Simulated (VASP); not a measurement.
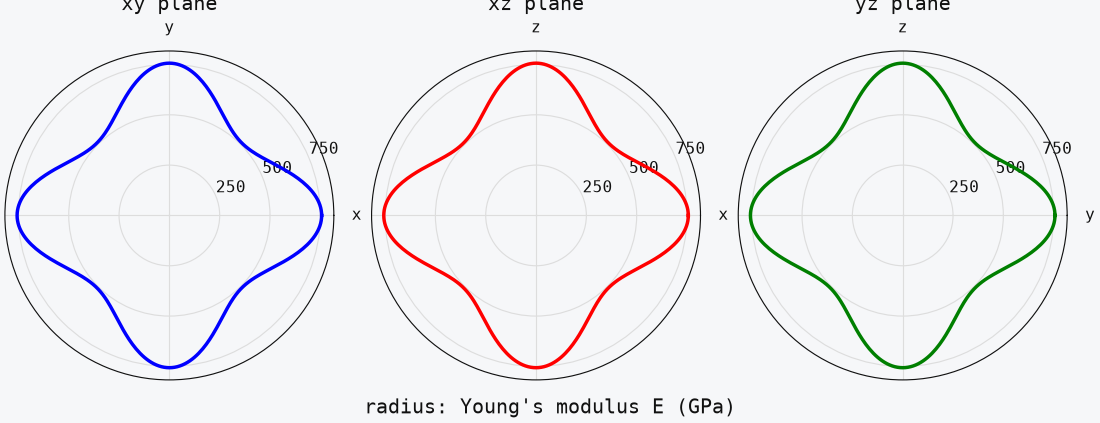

The plot gives the computed Young's modulus as a function of direction in the xy, xz and yz planes.

How it was computed, with VASP 6.6.1: plane-wave DFT, no spin polarisation; elastic constants in Voigt order on the axes of the given cell. Level: PBE.

Q: For which of these solids was it computed?
A. TaC, Fm-3m (No. 225), 11.2 Å³/atom
B. NaCl, Fm-3m (No. 225), 23.1 Å³/atom
C. Si₂W, I4/mmm (No. 139), 13.5 Å³/atom

A: A, TaC: E along x, y, z: 757, 757, 757 GPa. The others give: Si₂W, E along x, y, z: 427, 427, 558 GPa; NaCl, E along x, y, z: 42.8, 42.8, 42.8 GPa.

Timing: 3 timed runs behind this needed 2.9 to 9.1 min of wall time each, on 1 to 4 MPI ranks of Intel Xeon 6975P-C (Granite Rapids) or Intel Xeon Platinum 8488C (Sapphire Rapids). Shared hosts.
